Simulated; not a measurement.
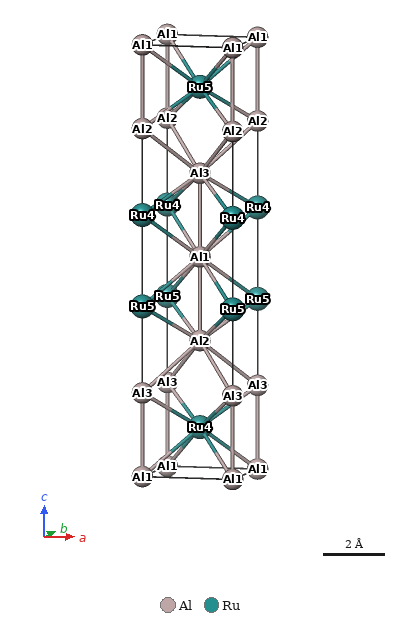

**Figure 1.** The input geometry of the first run (ball-and-stick view of the cell 2 times as large as that of the calculation, set on its symmetry axes, seen slightly off an axis; atoms are numbered from 1 in the order of the input). An atom can appear more than once, as a periodic image.

**Al3Ru2: one change and its effect**

System: Al3Ru2 (I4/mmm, 5 atoms in the cell).
Method of the first run: DFT LDA, scalar-relativistic, plane waves, PAW, no spin polarisation.

The structure derives from a Materials Project entry. Text and figures count atoms from 1; the logs count them from 0 in places.

Input file, the first run:
```yaml
crystal:
  lattice:
    - [-1.538900875, 1.538900875, 7.14310203]
    - [1.538900875, -1.538900875, 7.14310203]
    - [1.538900875, 1.538900875, -7.14310203]
  atoms:
    - { symbol: Al, position: [0.0, 0.0, 0.0] }
    - { symbol: Al, position: [0.80618462, 0.80618462, 0.0] }
    - { symbol: Al, position: [0.19381538, 0.19381538, 0.0] }
    - { symbol: Ru, position: [0.60586857, 0.60586857, 0.0] }
    - { symbol: Ru, position: [0.39413143, 0.39413143, 0.0] }
basis:
  ecutwfc: 420
kpoints:
  mp_grid: { grid: [16, 16, 16] }
hamiltonian:
  xc: lda
scf:
  occupations: { method: gaussian, width: 0.1 }
output:
  forces: true
  stress: true
  eigenvalues: true
```

Launched with:
```bash
dft run input.yaml --threads 1 --pin off --max-ram 2560MiB --backend cpu --events-out ev --progress --plain --runs-dir out
```

Hardware: 1 thread of Intel Xeon @ 2.50GHz (Skylake/Cascade Lake), 189 GiB of memory available, shared host.

Output, shortened to warnings, some set-up lines, iterations and results (the first run):
```
Basis set: ecut = 420 eV, 1331 PW (Γ), FFT grids on a1+a3, a2+a3, a3
Symmetry: 16 space group operations
k-points: 349 of 4096
Initial density: superposition of atomic densities (neutral atoms: chi_scale 0, normalization atom), corrected by the library's trained network
[...]
SCF iter   1: F=—  HF=-13058.653166 eV  |F-HF|=—  |Δ(HF+E_count)|=         —  Δρ=4.73e-3  dr2=2.13e-2  ethr=1.77e-3  ⟨swp⟩=6.4  Hψ=42303  notcnv=0
SCF iter   2: F=—  HF=-13058.651208 eV  |F-HF|=—  |Δ(HF+E_count)|=   1.96e-3  Δρ=2.79e-3  dr2=8.46e-3  ethr=5.19e-5  ⟨swp⟩=1.0  Hψ=11867  notcnv=0
SCF iter   3: F=—  HF=-13058.649819 eV  |F-HF|=—  |Δ(HF+E_count)|=   1.39e-3  Δρ=3.94e-4  dr2=9.34e-5  ethr=2.06e-5  ⟨swp⟩=2.0  Hψ=12186  notcnv=0
SCF iter   4: F=—  HF=-13058.649788 eV  |F-HF|=—  |Δ(HF+E_count)|=   3.11e-5  Δρ=1.10e-4  dr2=1.48e-5  ethr=2.28e-7  ⟨swp⟩=2.0  Hψ=15394  notcnv=0
SCF iter   5: F=—  HF=-13058.649786 eV  |F-HF|=—  |Δ(HF+E_count)|=   1.85e-6  Δρ=3.73e-5  dr2=1.54e-6  ethr=3.61e-8  ⟨swp⟩=2.1  Hψ=12754  notcnv=0
SCF iter   6: F=-13058.649786 eV  HF=-13058.649786 eV  |F-HF|=2.64e-8  |Δ(HF+E_count)|=   2.89e-7  Δρ=6.47e-6  dr2=3.59e-8  ethr=2.44e-10  ⟨swp⟩=6.8  Hψ=43064  notcnv=0
SCF 1 converged in 6 iterations: F = -13058.649786 eV  dr2 = 3.59e-8
SCF converged after 6 iterations
Free energy (F): -13058.649786 eV
Harris-Foulkes:  -13058.649786 eV  (|F-HF|=2.64e-8)
Internal energy: -13058.643594 eV  (E = F + TS)
E sigma→0 (E₀):  -13058.646690 eV
Entropy (-TS):   -0.006192 eV (-1.238 meV/atom)
Fermi energy:    14.486240 eV
--- Per-component energies (eV) ---
  E_band       = -274.583218
  E_kinetic    = 1112.189274
  E_local      = -4098.126690  (includes V_loc(G=0)·N_el)
  E_nonlocal   = 731.746286
  E_hartree    = 1508.250546
  E_xc         = -502.133528
  E_vxc        = -572.231446  (∫ρ·V_xc dr)
  E_paw        = -8014.928436  (= ΣΔE_a)
  E_vpaw       = -464.664539  (= ΣTr[D̂ρ^β])
  E_aug_tail   = -0.000456  (compensation charges beyond the density's cutoff)
  E_ewald      = -3796.951110
  E_core_change = 1.310520  (= ΣΔE_core)
  E_smearing   = -0.006192  (= −TS)
  E_closure    = 0.000000  (closes the sum)
  Σ components = -13058.649786   (vs F -13058.649786, Δ=0.00e0)
--- Forces (eV/Å), atoms counted from 1 ---
  atom   1  Al    -0.00000000     0.00000000     0.00000000
  atom   2  Al     0.00000000     0.00000000     0.14995879
  atom   3  Al     0.00000000     0.00000000    -0.14995879
  atom   4  Ru     0.00000000    -0.00000000     0.03318418
  atom   5  Ru     0.00000000    -0.00000000    -0.03318418
  max |Σ_I F_I| component: 5.55e-17 eV/Å
--- Stress (GPa, compression-positive) ---
       -5.393587       0.000000       0.000000
        0.000000      -5.393587      -0.000000
        0.000000      -0.000000      -5.818553
  P = ⅓ Tr σ = -5.5352 GPa (-55.352 kbar)
```

The second run used a changed input.

The two runs side by side:

| quantity | the first run | the second run |
| --- | --- | --- |
| outcome | converged | converged |
| free energy per atom (eV) | −2611.7300 | −2642.0034 |
| energy per atom, smearing taken to zero (eV) | −2611.7293 | −2642.0028 |
| gap on the mesh (eV) | 0.00 | 0.00 |
| pressure (GPa) | −5.54 | −1.03 |
| largest force (eV/Å) | 0.150 | 0.032 |
| SCF iterations | 6 | 6 |
| irreducible k-points | 349 | 349 |
| plane waves at Γ | 1331 | 1331 |
| wall time (shared host) | 56 s | 52 s |

What was changed in the input?

The change (lines with − go, lines with + come):
```diff
-  xc: lda
+  xc: pbesol
```

The total energies belong to different methods, so their difference says nothing on which is more stable or more accurate. The pressure goes from −5.54 to −1.03 GPa. The largest force goes from 0.150 to 0.032 eV/Å. The functional changes from LDA to PBEsol. Along LDA, PBEsol, PBE and RPBE the binding weakens and the preferred volume grows, so the same cell is under more pressure with the later ones. The number of SCF iterations is the same.

Output, shortened to warnings, some set-up lines, iterations and results (the second run):
```
Basis set: ecut = 420 eV, 1331 PW (Γ), FFT grids on a1+a3, a2+a3, a3, exchange–correlation on 48×48×100 points (8 copies of the dense FFT grid, shifted against one another)
Symmetry: 16 space group operations
k-points: 349 of 4096
Initial density: superposition of atomic densities (neutral atoms: chi_scale 0, normalization atom), corrected by the library's trained network
[...]
SCF iter   1: F=—  HF=-13210.021553 eV  |F-HF|=—  |Δ(HF+E_count)|=         —  Δρ=4.19e-3  dr2=2.26e-2  ethr=1.77e-3  ⟨swp⟩=6.5  Hψ=42454  notcnv=0
SCF iter   2: F=—  HF=-13210.018551 eV  |F-HF|=—  |Δ(HF+E_count)|=   3.00e-3  Δρ=2.27e-3  dr2=8.38e-3  ethr=5.52e-5  ⟨swp⟩=1.0  Hψ=11867  notcnv=0
SCF iter   3: F=—  HF=-13210.016956 eV  |F-HF|=—  |Δ(HF+E_count)|=   1.59e-3  Δρ=3.86e-4  dr2=1.82e-4  ethr=2.04e-5  ⟨swp⟩=2.0  Hψ=11978  notcnv=0
SCF iter   4: F=—  HF=-13210.016908 eV  |F-HF|=—  |Δ(HF+E_count)|=   4.86e-5  Δρ=1.01e-4  dr2=1.28e-5  ethr=4.44e-7  ⟨swp⟩=2.1  Hψ=14614  notcnv=0
SCF iter   5: F=—  HF=-13210.016878 eV  |F-HF|=—  |Δ(HF+E_count)|=   2.99e-5  Δρ=2.80e-5  dr2=8.22e-7  ethr=3.13e-8  ⟨swp⟩=2.3  Hψ=13402  notcnv=0
SCF iter   6: F=-13210.016878 eV  HF=-13210.016878 eV  |F-HF|=1.78e-8  |Δ(HF+E_count)|=   2.65e-7  Δρ=7.61e-6  dr2=2.97e-8  ethr=2.44e-10  ⟨swp⟩=7.8  Hψ=42674  notcnv=0
SCF 1 converged in 6 iterations: F = -13210.016878 eV  dr2 = 2.97e-8
SCF converged after 6 iterations
Free energy (F): -13210.016878 eV
Harris-Foulkes:  -13210.016878 eV  (|F-HF|=1.78e-8)
Internal energy: -13210.010697 eV  (E = F + TS)
E sigma→0 (E₀):  -13210.013787 eV
Entropy (-TS):   -0.006181 eV (-1.236 meV/atom)
Fermi energy:    14.641555 eV
--- Per-component energies (eV) ---
  E_band       = -268.862020
  E_kinetic    = 1111.847801
  E_local      = -4087.967275  (includes V_loc(G=0)·N_el)
  E_nonlocal   = 722.955443
  E_hartree    = 1507.414448
  E_xc         = -502.308813
  E_vxc        = -571.540248  (∫ρ·V_xc dr)
  E_paw        = -8165.564815  (= ΣΔE_a)
  E_vpaw       = -458.982135  (= ΣTr[D̂ρ^β])
  E_aug_tail   = -0.000385  (compensation charges beyond the density's cutoff)
  E_ewald      = -3796.951110
  E_core_change = 0.564009  (= ΣΔE_core)
  E_smearing   = -0.006181  (= −TS)
  E_closure    = 0.000000  (closes the sum)
  Σ components = -13210.016878   (vs F -13210.016878, Δ=0.00e0)
--- Forces (eV/Å), atoms counted from 1 ---
  atom   1  Al    -0.00000000     0.00000000     0.00000000
  atom   2  Al     0.00000000     0.00000000     0.03166000
  atom   3  Al     0.00000000     0.00000000    -0.03166000
  atom   4  Ru     0.00000000     0.00000000    -0.02937154
  atom   5  Ru     0.00000000     0.00000000     0.02937154
  max |Σ_I F_I| component: 3.47e-18 eV/Å
--- Stress (GPa, compression-positive) ---
       -0.919950       0.000000       0.000000
        0.000000      -0.919950       0.000000
       -0.000000       0.000000      -1.238169
  P = ⅓ Tr σ = -1.0260 GPa (-10.260 kbar)
```

For the first run: The cell is under a tension of 5.5 GPa at this level, so it is not at its volume of zero pressure.
